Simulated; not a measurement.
## What a change does: geometry relaxation on Cu

System: Cu (Fm-3m, 1 atom in the cell).
Method of the first run: Kohn-Sham DFT of a periodic cell, BLYP with D4, built-in PAW, no spin polarisation.

The structure derives from an entry of the Crystallography Open Database. Text and figures count atoms from 1; the logs count them from 0 in places.

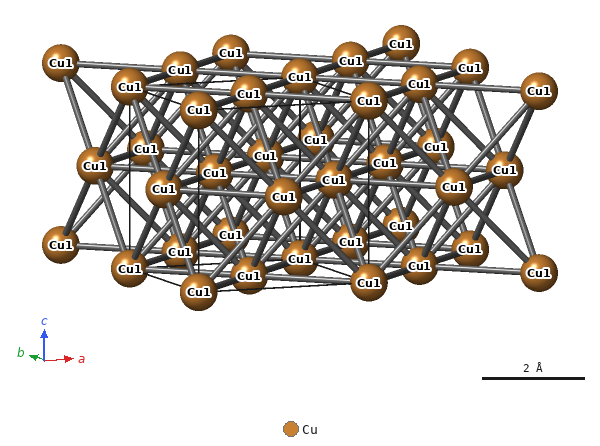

Fig. 1: The structure as given in the input (ball-and-stick view of the cell 4 times as large as that of the calculation, set on its symmetry axes, repeated 2 × 2 × 1, seen slightly off an axis; atoms are numbered from 1 in the order of the input).

### The input, the first run
```yaml
crystal:
  lattice:
    - [0.0, 1.8075, 1.8075]
    - [1.8075, 0.0, 1.8075]
    - [1.8075, 1.8075, 0.0]
  atoms:
    - { symbol: Cu, position: [0.0, 0.0, 0.0] }
hamiltonian:
  xc: blyp
  pseudopotentials: { kind: paw }
  dispersion: d4
kpoints:
  mp_grid: { grid: [13, 13, 13] }
scf:
  occupations: { method: fermi_dirac, width: 0.05 }
output:
  forces: true
  stress: true
relax:
  f_tol: 0.01
  max_steps: 40
  cell: { stress_tol: 0.05 }
```

Launched with:
```bash
dft run input.yaml --threads 2 --pin off --max-ram 5632MiB --backend cpu --events-out ev --progress --plain --runs-dir out
```

Hardware: 2 threads of Intel Xeon @ 2.50GHz (Skylake/Cascade Lake), 16 GiB of memory available, shared host.

### Output, shortened to warnings, some set-up lines, iterations and results (the first run)
```
Basis set: ecut = 420 eV, 259 PW (Γ), exchange–correlation on 36×36×36 points (8 copies of the dense FFT grid, shifted against one another)
Symmetry: 48 space group operations
k-points: 84 of 2197
Initial density: superposition of atomic densities (neutral atoms: chi_scale 0, normalization atom), corrected by the library's trained network
[...]
SCF iter   1: F=—  HF=-6635.256096 eV  |F-HF|=—  |Δ(HF+E_count)|=         —  Δρ=1.96e-2  dr2=3.17e-2  ethr=1.77e-3  ⟨swp⟩=5.6  Hψ=5964  notcnv=0
SCF iter   2: F=—  HF=-6635.251056 eV  |F-HF|=—  |Δ(HF+E_count)|=   5.04e-3  Δρ=3.19e-3  dr2=7.94e-4  ethr=1.67e-4  ⟨swp⟩=2.0  Hψ=2188  notcnv=0  defer=22
SCF iter   3: F=—  HF=-6635.251062 eV  |F-HF|=—  |Δ(HF+E_count)|=   6.28e-6  Δρ=2.08e-3  dr2=4.04e-4  ethr=4.18e-6  ⟨swp⟩=2.9  Hψ=1972  notcnv=0  defer=22
SCF iter   4: F=—  HF=-6635.251065 eV  |F-HF|=—  |Δ(HF+E_count)|=   2.52e-6  Δρ=1.54e-4  dr2=1.17e-6  ethr=2.12e-6  ⟨swp⟩=1.2  Hψ=1242  notcnv=0  defer=22
SCF iter   5: F=—  HF=-6635.251059 eV  |F-HF|=—  |Δ(HF+E_count)|=   5.36e-6  Δρ=1.40e-5  dr2=9.75e-9  ethr=6.18e-9  ⟨swp⟩=2.0  Hψ=1598  notcnv=0  defer=22
[... 33 lines ...]
SCF iter   7: F=-6635.256907 eV  HF=-6635.256907 eV  |F-HF|=9.09e-13  |Δ(HF+E_count)|=  9.09e-13  Δρ=5.07e-10  dr2=6.09e-18  ethr=1.00e-12  ⟨swp⟩=1.0  Hψ=1176  notcnv=0
SCF iter   8: F=-6635.256907 eV  HF=-6635.256907 eV  |F-HF|=9.09e-13  |Δ(HF+E_count)|=  1.82e-12  Δρ=1.20e-10  dr2=7.14e-19  ethr=1.00e-12  ⟨swp⟩=1.0  Hψ=1176  notcnv=0
SCF iter   9: F=-6635.256907 eV  HF=-6635.256907 eV  |F-HF|=1.82e-12  |Δ(HF+E_count)|=  3.64e-12  Δρ=2.15e-12  dr2=1.36e-22  ethr=1.00e-12  ⟨swp⟩=1.2  Hψ=2729  notcnv=0
SCF 5 converged in 9 iterations: F = -6635.256907 eV  dr2 = 1.36e-22
relax step   5: F+E_penalty+E_count = -6635.25690651 eV  Δ(F+E_penalty+E_count) = +1.898e-4 eV  max|allowed force component| = 0.000e0 eV/Å  Δτ_max = 0.0000 Å  P = +0.005 GPa …
basis re-selected at this cell: Δ(F+E_penalty+E_count) = +1.898e-4 eV, ΔP = +0.011 GPa vs the last step (what re-selecting the basis moved, of the pressure what is left beyond the Pulay correction that the steps carried, after the strain that the cell walked since its last selection, with what the …
SCF converged after 9 iterations
Free energy (F): -6635.256907 eV
Harris-Foulkes:  -6635.256907 eV  (|F-HF|=1.82e-12)
Internal energy: -6635.254371 eV  (E = F + TS)
E sigma→0 (E₀):  -6635.255639 eV
Entropy (-TS):   -0.002536 eV (-2.536 meV/atom)
Fermi energy:    18.158872 eV
--- Per-component energies (eV) ---
  E_band       = -338.922409
  E_kinetic    = 301.233488
  E_local      = -3990.114340  (includes V_loc(G=0)·N_el)
  E_nonlocal   = 385.093588
  E_hartree    = 1765.136295
  E_xc         = -88.661525
  E_vxc        = -114.121214  (∫ρ·V_xc dr)
  E_paw        = -1674.503458  (= ΣΔE_a)
  E_vpaw       = -451.286743  (= ΣTr[D̂ρ^β])
  E_aug_tail   = 0.000222  (compensation charges beyond the density's cutoff)
  E_ewald      = -3332.310936
  E_disp       = -1.128175  (pairwise vdW)
  E_core_change = 0.000469  (= ΣΔE_core)
  E_smearing   = -0.002536  (= −TS)
  E_closure    = 0.000000  (closes the sum)
  Σ components = -6635.256907   (vs F -6635.256907, Δ=0.00e0)
--- Forces (eV/Å), atoms counted from 1 ---
  atom   1  Cu    -0.00000000     0.00000000     0.00000000
  max |Σ_I F_I| component: 9.45e-32 eV/Å
--- Stress (GPa, compression-positive) ---
        0.004877       0.000000       0.000000
        0.000000       0.004877       0.000000
        0.000000       0.000000       0.004877
  P = ⅓ Tr σ = 0.0049 GPa (0.049 kbar)
--- Relaxed structure (4 steps of the walk, 4 accepted, 1 SCFs on fresh bases) ---
  F+E_penalty+E_count = -6635.25690651 eV   max|allowed force component| = 0.000e0 eV/Å   (the final SCF, on the basis selected at the relaxed cell)
  cell:  # Å, volume = 11.4332 Å³
    - [-1.922209195612858e-34, 1.7880504464900793, 1.7880504464900793]
    - [1.7880504464900793, -5.509371010568357e-34, 1.7880504464900793]
    - [1.7880504464900793, 1.7880504464900793, -2.0204841933176314e-34]
  atoms:
    - { symbol: Cu, position: [0.0, 0.0, 0.0] }
```

The second run used a changed input.

### The two runs side by side

```csv
quantity,the first run,the second run
outcome,converged,converged
free energy per atom (eV),−6635.2569,−6635.4978
"energy per atom, smearing taken to zero (eV)",−6635.2556,−6635.4965
pressure (GPa),0.00,−0.02
volume per atom (Å³),11.43,11.12
largest force (eV/Å),0.000,0.000
SCF iterations,33,28
irreducible k-points,84,84
wall time (shared host),7.8 s,11 s
```

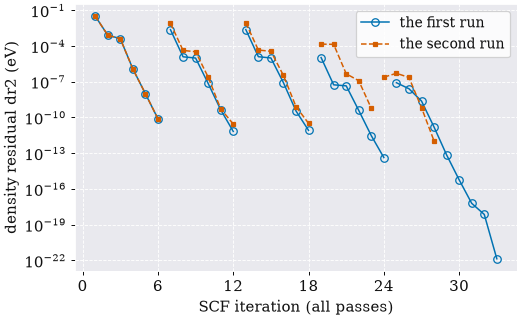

Fig. 2: Convergence of the two runs: density residual dr2 against the SCF iteration. A break in a curve parts two SCF passes. The first run takes 33 iterations in all, and the second run takes 28.

What was changed in the input?

The change (lines with − go, lines with + come):
```diff
-  dispersion: d4
+  dispersion: d3bj
```

The total energies belong to different models, so their difference says nothing on which is more stable or more accurate. The volume per atom goes from 11.43 to 11.12 Å³. The SCF takes 28 iterations over all geometry steps against 33. On the same kind of shared host the second run took about 1.4 times as long.

### Output, shortened to warnings, some set-up lines, iterations and results (the second run)
```
Basis set: ecut = 420 eV, 259 PW (Γ), exchange–correlation on 36×36×36 points (8 copies of the dense FFT grid, shifted against one another)
Symmetry: 48 space group operations
k-points: 84 of 2197
Initial density: superposition of atomic densities (neutral atoms: chi_scale 0, normalization atom), corrected by the library's trained network
[...]
SCF iter   1: F=—  HF=-6635.482053 eV  |F-HF|=—  |Δ(HF+E_count)|=         —  Δρ=1.96e-2  dr2=3.17e-2  ethr=1.77e-3  ⟨swp⟩=5.6  Hψ=5964  notcnv=0
SCF iter   2: F=—  HF=-6635.477014 eV  |F-HF|=—  |Δ(HF+E_count)|=   5.04e-3  Δρ=3.19e-3  dr2=7.94e-4  ethr=1.67e-4  ⟨swp⟩=2.0  Hψ=2188  notcnv=0  defer=22
SCF iter   3: F=—  HF=-6635.477020 eV  |F-HF|=—  |Δ(HF+E_count)|=   6.28e-6  Δρ=2.08e-3  dr2=4.04e-4  ethr=4.18e-6  ⟨swp⟩=2.9  Hψ=1972  notcnv=0  defer=22
SCF iter   4: F=—  HF=-6635.477023 eV  |F-HF|=—  |Δ(HF+E_count)|=   2.52e-6  Δρ=1.54e-4  dr2=1.17e-6  ethr=2.12e-6  ⟨swp⟩=1.2  Hψ=1242  notcnv=0  defer=22
SCF iter   5: F=—  HF=-6635.477017 eV  |F-HF|=—  |Δ(HF+E_count)|=   5.36e-6  Δρ=1.40e-5  dr2=9.75e-9  ethr=6.18e-9  ⟨swp⟩=2.0  Hψ=1598  notcnv=0  defer=22
[... 28 lines ...]
SCF iter   3: F=—  HF=-6635.497806 eV  |F-HF|=—  |Δ(HF+E_count)|=   9.96e-8  Δρ=7.75e-5  dr2=2.23e-7  ethr=1.24e-9  ⟨swp⟩=2.7  Hψ=1961  notcnv=0
SCF iter   4: F=—  HF=-6635.497806 eV  |F-HF|=—  |Δ(HF+E_count)|=   3.08e-8  Δρ=6.47e-6  dr2=6.50e-10  ethr=1.18e-9  ⟨swp⟩=2.0  Hψ=1618  notcnv=0
SCF iter   5: F=-6635.497806 eV  HF=-6635.497806 eV  |F-HF|=7.28e-12  |Δ(HF+E_count)|=   2.50e-9  Δρ=2.13e-7  dr2=1.04e-12  ethr=1.00e-12  ⟨swp⟩=3.9  Hψ=5538  notcnv=0
SCF 5 converged in 5 iterations: F = -6635.497806 eV  dr2 = 1.04e-12
relax step   5: F+E_penalty+E_count = -6635.49780592 eV  Δ(F+E_penalty+E_count) = +3.683e-4 eV  max|allowed force component| = 0.000e0 eV/Å  Δτ_max = 0.0000 Å  P = -0.022 GPa …
basis re-selected at this cell: Δ(F+E_penalty+E_count) = +3.683e-4 eV, ΔP = +0.020 GPa vs the last step (what re-selecting the basis moved, of the pressure what is left beyond the Pulay correction that the steps carried, after the strain that the cell walked since its last selection, with what the …
SCF converged after 5 iterations
Free energy (F): -6635.497806 eV
Harris-Foulkes:  -6635.497806 eV  (|F-HF|=7.28e-12)
Internal energy: -6635.495277 eV  (E = F + TS)
E sigma→0 (E₀):  -6635.496542 eV
Entropy (-TS):   -0.002529 eV (-2.529 meV/atom)
Fermi energy:    18.805031 eV
--- Per-component energies (eV) ---
  E_band       = -328.378399
  E_kinetic    = 301.603858
  E_local      = -3938.198179  (includes V_loc(G=0)·N_el)
  E_nonlocal   = 384.948785
  E_hartree    = 1744.251191
  E_xc         = -88.884411
  E_vxc        = -114.431291  (∫ρ·V_xc dr)
  E_paw        = -1674.258667  (= ΣΔE_a)
  E_vpaw       = -450.804182  (= ΣTr[D̂ρ^β])
  E_aug_tail   = 0.000175  (compensation charges beyond the density's cutoff)
  E_ewald      = -3363.553341
  E_disp       = -1.405157  (pairwise vdW)
  E_core_change = 0.000469  (= ΣΔE_core)
  E_smearing   = -0.002529  (= −TS)
  E_closure    = 0.000000  (closes the sum)
  Σ components = -6635.497806   (vs F -6635.497806, Δ=0.00e0)
--- Forces (eV/Å), atoms counted from 1 ---
  atom   1  Cu    -0.00000000     0.00000000     0.00000000
  max |Σ_I F_I| component: 7.40e-32 eV/Å
--- Stress (GPa, compression-positive) ---
       -0.022489       0.000000       0.000000
        0.000000      -0.022489       0.000000
        0.000000       0.000000      -0.022489
  P = ⅓ Tr σ = -0.0225 GPa (-0.225 kbar)
--- Relaxed structure (4 steps of the walk, 4 accepted, 1 SCFs on fresh bases) ---
  F+E_penalty+E_count = -6635.49780592 eV   max|allowed force component| = 0.000e0 eV/Å   (the final SCF, on the basis selected at the relaxed cell)
  cell:  # Å, volume = 11.1176 Å³
    - [6.257753777899897e-34, 1.7714421187471572, 1.7714421187471572]
    - [1.7714421187471572, -2.101840963569431e-34, 1.7714421187471572]
    - [1.7714421187471572, 1.7714421187471572, 2.1814561515834243e-34]
  atoms:
    - { symbol: Cu, position: [0.0, 0.0, 0.0] }
```

For both runs: Points of doubt noted for this run: forces on files of another functional.
